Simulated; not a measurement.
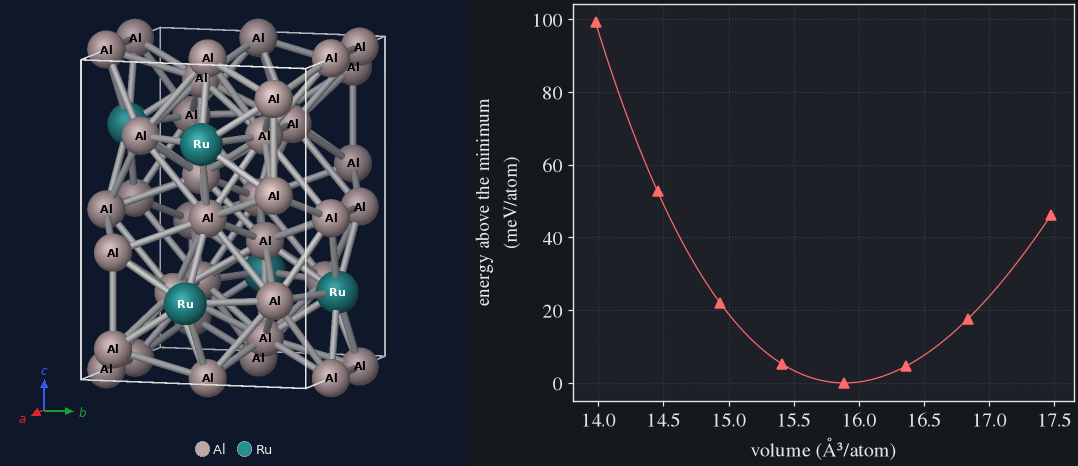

Plotted: energy above the minimum against volume for Al₆Ru, space group Cmcm (No. 63). The conventional cell is drawn beside the plot.

The given structure:
```
Al Ru
1.0
     3.74757   -3.29000    0.00000
     3.74757    3.29000    0.00000
     0.00000    0.00000    9.01876
Al Ru
12 2
Direct
  0.31924 0.31924 0.00000
  0.68076 0.68076 0.50000
  0.68076 0.68076 0.00000
  0.31924 0.31924 0.50000
  0.85768 0.14232 0.09883
  0.14232 0.85768 0.59883
  0.85768 0.14232 0.40117
  0.14232 0.85768 0.90117
  0.02156 0.61811 0.25000
  0.97844 0.38189 0.75000
  0.38189 0.97844 0.25000
  0.61811 0.02156 0.75000
  0.53567 0.46433 0.25000
  0.46433 0.53567 0.75000
```

Method: third-order Birch-Murnaghan fit to density functional energies at scaled volumes of the given relaxed cell, shape and atoms relaxed at each volume; energies count from the fitted minimum; plane waves with PAW datasets, Γ-centred k mesh. Level: PBE, no spin polarisation.

| setting | value |
| --- | --- |
| wave cutoff | 420 eV |
| k mesh | 8×8×4 |
| occupations | Gaussian |
| smearing width | 0.1 eV |

From this curve and the settings, what does the calculation give for the pressure at the same points?

The pressure falls from 18.61 GPa at volume 13.979 Å³/atom to −8.53 GPa at 17.474 Å³/atom, and changes sign near 15.89 Å³/atom.

```json
{"volume (Å³/atom)": "13.979", "pressure (GPa)": "18.61"}
{"volume (Å³/atom)": "14.456", "pressure (GPa)": "12.81"}
{"volume (Å³/atom)": "14.932", "pressure (GPa)": "7.85"}
{"volume (Å³/atom)": "15.409", "pressure (GPa)": "3.62"}
{"volume (Å³/atom)": "15.885", "pressure (GPa)": "0.01"}
{"volume (Å³/atom)": "16.362", "pressure (GPa)": "-3.06"}
{"volume (Å³/atom)": "16.838", "pressure (GPa)": "-5.67"}
{"volume (Å³/atom)": "17.474", "pressure (GPa)": "-8.53"}
```

Wall time of the runs with 14 atoms in the input, where recorded: PBE fixed-volume relaxation (7 runs), 86 s to 2 min each; PBE cell relaxation, 2.6 min. They ran on 4 threads of Intel Xeon at 2.5 GHz (Skylake/Cascade Lake). Launch command: `dft run input.yaml --threads 4 --pin off --max-ram 10240MiB --backend cpu --events-out ev --progress --plain --runs-dir out`. The times give a sense of scale, and aren't a controlled comparison. The hosts were shared with other jobs. The program was a development build.
